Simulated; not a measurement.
A series of calculations on SnO

### Relaxation

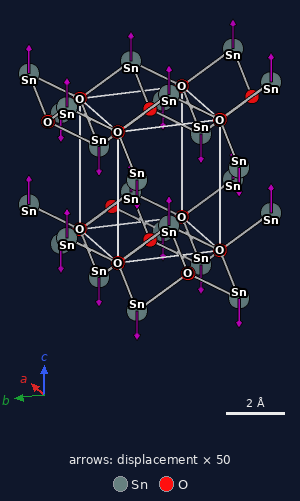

This is a relaxation of crystalline SnO (set up in P4/nmm). The starting structure is drawn; purple arrows show the displacements (the part carried along by the change of the cell is left out), magnified 50 times.

The picture is a ball-and-stick view of the cell of the calculation, seen from a free direction.

All numbers below come from an electronic-structure code, DFT PBE+D3(BJ), scalar-relativistic, plane waves, PAW.

Input
```yaml
crystal:
  lattice:
    - [3.802, 0.0, 0.0]
    - [0.0, 3.802, 0.0]
    - [0.0, 0.0, 4.836]
  atoms:
    - { symbol: Sn, position: [0.0, 0.5, 0.2385] }
    - { symbol: Sn, position: [0.5, 0.0, 0.7615] }
    - { symbol: O, position: [0.0, 0.0, 0.0] }
    - { symbol: O, position: [0.5, 0.5, 0.0] }
basis:
  ecutwfc: 420
kpoints:
  mp_grid: { grid: [12, 12, 10] }
hamiltonian:
  xc: pbe
  dispersion: d3bj
scf:
  occupations: { method: gaussian, width: 0.1 }
output:
  forces: true
  stress: true
  eigenvalues: true
relax:
  adjacent_minimum: "off"
  f_tol: 0.005
  max_steps: 80
  cell: { stress_tol: 0.05 }
```

Launched with:
```bash
dft run input.yaml --threads 1 --pin off --max-ram 2560MiB --backend cpu --events-out ev --progress --plain --runs-dir out
```

**Atoms of which element are displaced furthest, and by how much?**

Tin: up to 0.023 Å, against 0.000 Å for oxygen.

**What happened in the run?**

After 4 accepted moves (6 points after the start) the energy has fallen by 3.5 meV per atom. Largest force component: 0.36 eV/Å at the start, 0.0026 eV/Å at the end. Pressure: 2.04 GPa at the start and 0.00 GPa at the end. The SCF was repeated twice at an unchanged geometry on a basis and grid sized afresh for the cell, which shifted the energy by 0.3 meV per atom at most. The largest moves relative to the cell, 0.023 Å, are those of Sn1 and Sn2. Sn2 goes along −c. O stays in place. The drawn cell changes as follows: a = b 3.802 → 3.837 Å (+0.9 %), c 4.836 → 4.762 Å (−1.5 %); the volume changes by +0.3 %. Some distances before and after: Sn1–O3 2.224 → 2.241 Å. The space group stays P4/nmm (No. 129).

### Scan

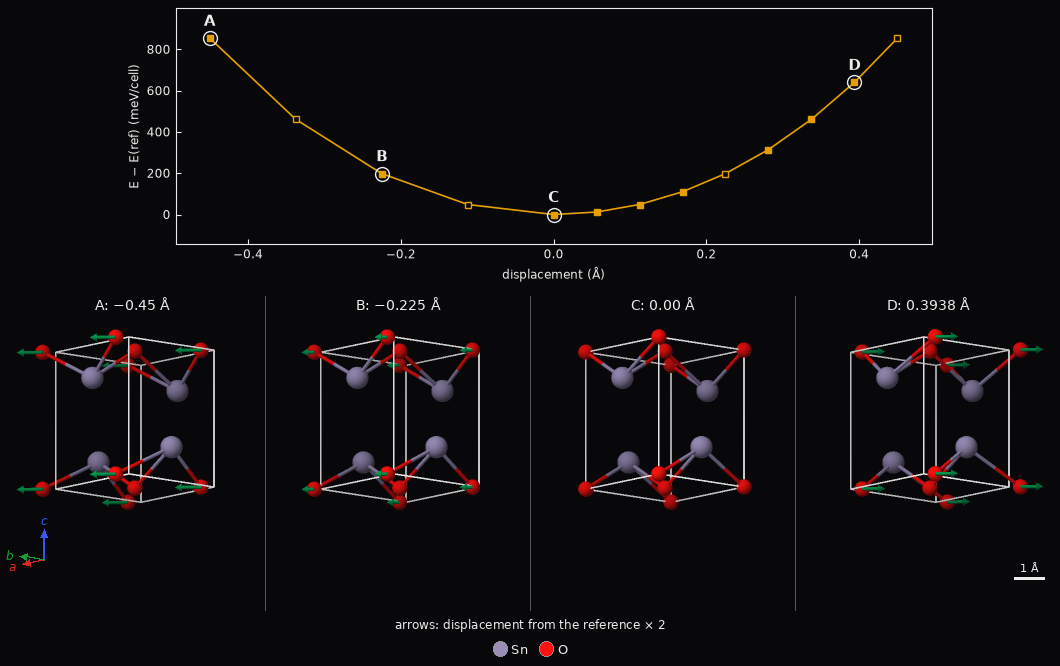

Crystalline SnO (P4/nmm): an O atom (one in each cell of 4 atoms) is moved towards the nearest copy of atom 4 (O) at 2.713 Å, all else fixed. The lettered frames are marked on the plot. Hollow markers are points alike by symmetry, not computed again. A ball-and-stick model of the cell of the calculation, seen from a free direction. Green arrows: displacements from the reference.

All numbers below come from an electronic-structure code, DFT PBE+D3(BJ), scalar-relativistic, plane waves, PAW. (plane-wave cutoff 420 eV; k-point mesh 12 × 12 × 10; occupations gaussian; smearing width 0.15 eV; no spin polarisation). Energies (free energies at the smearing named) are counted from the relaxed crystal.

### Read off the main features of the energy profile.

Of the computed points the lowest is at the displacement 0.00 Å, 0 meV/cell. At the ends of the scan the energy is 854 meV/cell (−0.45 Å) and 854 meV/cell (0.45 Å). A fit over the points gives a curvature at zero of about 7.7 eV/Å². The well is symmetric. At the highest point the shortest interatomic distance is 2.00 Å, against 2.24 Å in the reference. The distortion takes the space group from P4/nmm to C2.

### Scan

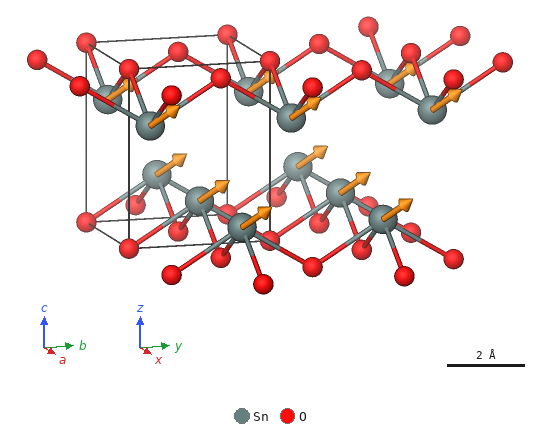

A scan of a crystal of SnO (P4/nmm): the whole Sn sublattice is shifted rigidly, along Cartesian [1 1 1], all else fixed. The picture shows the reference cell. The orange arrows give the direction of positive displacement. A ball-and-stick model of the cell of the calculation, repeated 2 × 2 × 1 with one cell outlined, seen slightly off an axis.

These are results of DFT PBE+D3(BJ), scalar-relativistic, plane waves, PAW, not measurements. (plane-wave cutoff 420 eV; k-point mesh 12 × 12 × 10; occupations gaussian; smearing width 0.15 eV; no spin polarisation). Energies (free energies at the smearing named) are counted from the relaxed crystal.

Input
```yaml
crystal:
  lattice:
    - [3.837096323, 0.0, 0.0]
    - [0.0, 3.837096323, 0.0]
    - [0.0, 0.0, 4.7621286275]
  atoms:
    - { symbol: Sn, position: [0.0, 0.5, 0.2432422108] }
    - { symbol: Sn, position: [0.5, 0.0, 0.7567577892] }
    - { symbol: O, position: [0.0, 0.0, 0.0] }
    - { symbol: O, position: [0.5, 0.5, 0.0] }
basis:
  ecutwfc: 420
kpoints:
  mp_grid: { grid: [12, 12, 10] }
hamiltonian:
  xc: pbe
  dispersion: d3bj
scf:
  occupations: { method: gaussian, width: 0.15 }
output:
  forces: true
  stress: true
  eigenvalues: true
  write_density: true
  write_potential: true
  elf: true
  volumetric_format: npy
```

Launched with:
```bash
dft run input.yaml --threads 1 --pin off --max-ram 2560MiB --backend cpu --events-out ev --progress --plain --runs-dir out
```

> What energies does the calculation give (the displacement: −0.3000, −0.2250, −0.1500, −0.0750, 0.0000, 0.0750, 0.1125, 0.1500, 0.1875, 0.2250, 0.2625, 0.3000 Å)?

```
displacement (Å)  ΔE (meV/cell)
         −0.3000            442
         −0.2250            238
         −0.1500            103
         −0.0750             25
          0.0000              0
          0.0750             25
          0.1125             57
          0.1500            103
          0.1875            163
          0.2250            238
          0.2625            331
          0.3000            442
```

Points that are alike by symmetry were computed once.

Of the computed points the lowest is at the displacement 0.00 Å, 0 meV/cell. At the ends of the scan the energy is 442 meV/cell (−0.30 Å) and 442 meV/cell (0.30 Å). A fit over the points gives a curvature at zero of about 9.1 eV/Å² per cell. The well is symmetric. At the highest point the shortest interatomic distance is 2.01 Å, against 2.24 Å in the reference. The distortion takes the space group from P4/nmm to Cm.

The computed profile (hollow markers are points alike by symmetry):

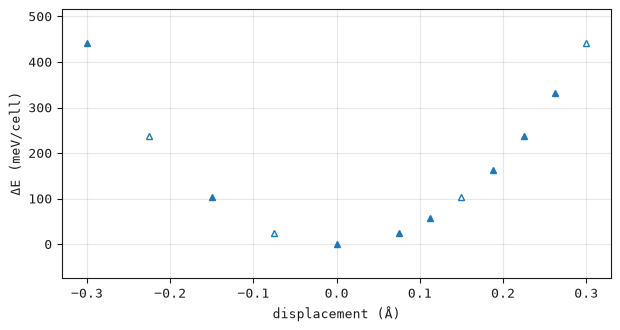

Run times: 15 of the runs behind this (PBE+D3(BJ) single point; inputs of 4 atoms) needed 26 to 74 s of wall time each (median 30 s), on one thread of Arm Neoverse V2 or Intel Xeon 6975P-C (Granite Rapids). The hosts were shared, so the times are rough. The program was a development build.
